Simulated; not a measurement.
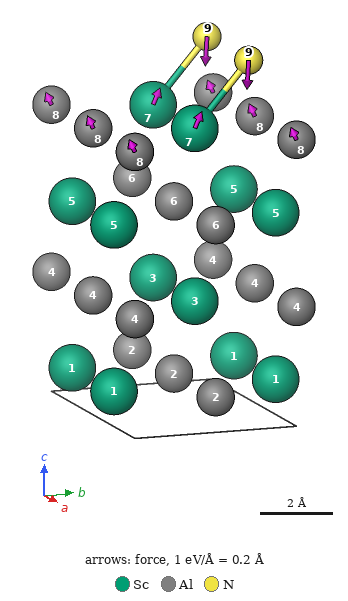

Starting geometry of a slab of composition Sc₄Al₄N (cut from the Pm-3m phase) with the computed forces as purple arrows. A ball-and-stick model of the 2 × 1 repeat of the cell, outlined in the plane, without the vacuum, seen slightly off an axis.

Case: N put at a hollow Al-Sc-Al site. The slab is the (1 1 0) face of ScAl with N on it. 4 atoms are held fixed.

All numbers below come from an electronic-structure code, DFT PBE, scalar-relativistic, plane waves, PAW.

Input file:
```yaml
crystal:
  lattice:
    - [3.3790994137, 0.0, 0.0]
    - [0.0, 4.7787682194, 0.0]
    - [0.0, 0.0, 26.1681523291]
  atoms:
    - { symbol: Sc, position: [0.5, 0.0, 0.3248223219] }
    - { symbol: Al, position: [0.0, 0.5, 0.3248223219] }
    - { symbol: Sc, position: [0.5, 0.5, 0.4161311801] }
    - { symbol: Al, position: [0.0, 0.0, 0.4161311801] }
    - { symbol: Sc, position: [0.5, 0.0, 0.5055228519] }
    - { symbol: Al, position: [0.0, 0.5, 0.5115232755] }
    - { symbol: Sc, position: [0.5, 0.5, 0.603609067] }
    - { symbol: Al, position: [0.0, 0.0, 0.5975089805] }
    - { symbol: "N", position: [0.5, 0.8333333333, 0.6731592583] }
basis:
  ecutwfc: 420
kpoints:
  mp_grid: { grid: [9, 6, 1] }
hamiltonian:
  xc: pbe
scf:
  occupations: { method: gaussian, width: 0.1 }
output:
  forces: true
  eigenvalues: true
relax:
  adjacent_minimum: "off"
  f_tol: 0.03
  max_steps: 70
  constraints: [{ sites: [0, 1, 2, 3] }]
efield:
  axis: 3
  dipole_correction: true
  ramp_width: 0.04
```

Run as
```bash
dft run input.yaml --threads 1 --pin off --max-ram 2560MiB --backend cpu --events-out ev --progress --plain --runs-dir out
```

> Is this structure relaxed? If not, where do the atoms go?

It isn't relaxed: the largest force vector, on N9, is 4.28 eV/Å. The final displacements follow the starting forces only in part (cosine between the two patterns 0.61). The energy falls by 5.057 eV per cell of the calculation in 12 accepted moves (13 points after the start). The largest force component left free by the constraints goes from 4.3 to 0.022 eV/Å. 1 step only repeated the SCF at the same geometry. The atom that moves furthest is N9 (1.80 Å at 27° to the normal (−c side)). Largest moves by element: N 1.80 Å, Al 0.54 Å, Sc 0.38 Å. The lattice vectors keep their values. Among the contacts that change: Sc5–N9 4.458 → 2.710 Å, Sc7–N9 3.669 → 2.763 Å, Al8–N9 2.722 → 1.822 Å, Sc7–N9 (another image) 2.419 → 2.036 Å. New near contacts form: Al8–N9 (2.72 → 1.82 Å), Sc5–N9 (4.46 → 2.71 Å), Sc7–N9 (3.67 → 2.76 Å).

Limits of the set-up: the cell has an odd number of electrons but was run without spin polarisation; the periodic images lie only 3.4 Å apart, so the values are limited by the cell's size.

Cost: the PBE relaxation behind this (9 atoms in its input) took 6.4 min (wall time) on one thread of Intel Xeon Platinum 8488C (Sapphire Rapids), with a peak memory of 0.71 GiB. The host was shared, so the time is rough. The program was a development build.
